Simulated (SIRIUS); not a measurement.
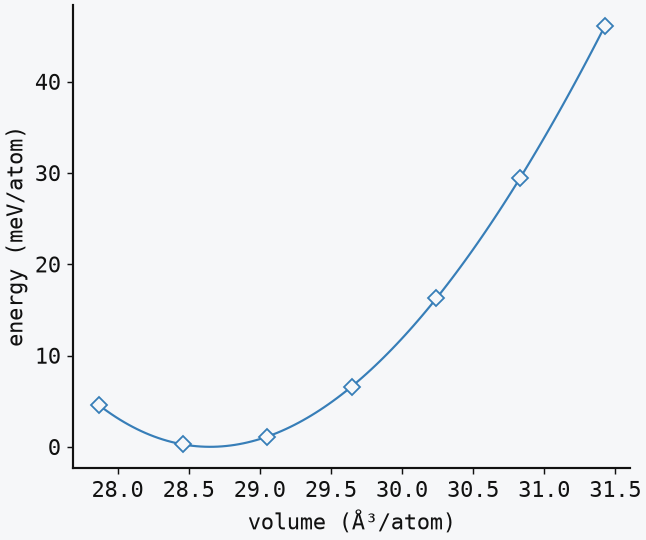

The picture above shows the energy against volume for YSb, space group Fm-3m (No. 225).

Cell as given: a = 4.377 Å, b = 4.377 Å, c = 4.377 Å, α = 60.00°, β = 60.00°, γ = 60.00°; 2 atoms.

How it was computed, with SIRIUS 7.12.0: all-electron LAPW DFT, no spin polarisation; energies at scaled volumes of the given cell, shape and fractions fixed, counted from the fit's minimum, third-order Birch-Murnaghan fit. Level: AM05.

- k mesh: 8×8×8
- occupations: Fermi–Dirac
- smearing width: 0.05 eV
- potentials: all electron FP LAPW
- program settings: basis apw+lo standard, gk cutoff 3.46 1/bohr, pw cutoff 20 1/bohr

The numbers behind the figure:

```tsv
volume (Å³/atom)	energy (meV/atom)
27.87	4.57
28.46	0.30
29.05	1.08
29.65	6.59
30.24	16.32
30.83	29.43
31.43	46.09
```

Timing: the AM05 equation of state behind this (2 atoms in its input) took 8.1 min (wall time) on one thread of Arm Neoverse V1. The host was shared with other jobs, which can slow a run.
